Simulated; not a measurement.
Read the following structure.

```xyz
2
Lattice="4.2723 0.0000 0.0000 -2.1362 3.6999 0.0000 0.0000 0.0000 6.9973" Properties=species:S:1:pos:R:3 pbc="T T T"
Sr    0.0000    2.4666    1.7493
Sr    2.1362    1.2333    5.2480
```

Q: Describe what this structure looks like.

A: The element is strontium. The structure has P6_3/mmc (No. 194) symmetry and a primitive hexagonal lattice. Its structure type: hexagonal close-packed (Mg type). The cell holds two atoms. Each Sr has twelve Sr in an anticuboctahedral arrangement at 4.27 to 4.28 Å. The bonds build a three-dimensional framework.

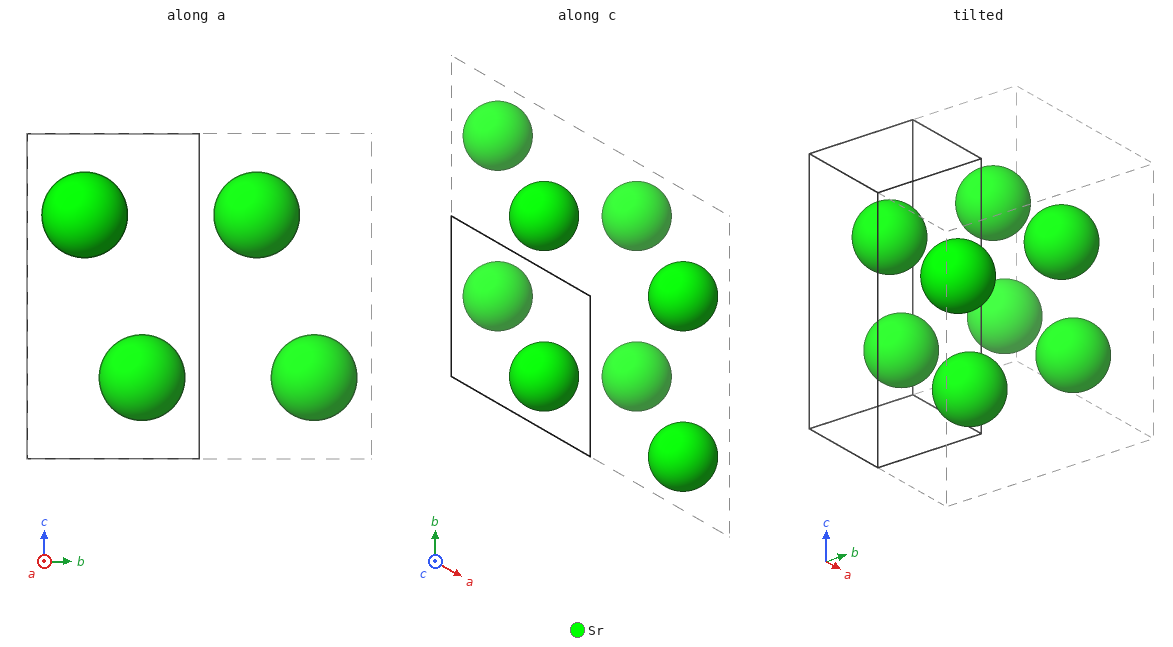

Spheres-only model, viewed along the a axis, along the c axis and slightly off an axis. A block of 2×2×1 cells is shown, with one conventional unit cell in solid outline.

Its origin is a structure listed in the Materials Project. The cell was then strained or its atoms displaced on purpose. A calculation with the program used it as input.

The run behind this (2 atoms in its input) needed 10 s (wall time) on one thread of Arm Neoverse V2, with a peak memory of 0.38 GiB. The host was shared, so the time is rough. The program was a development build.
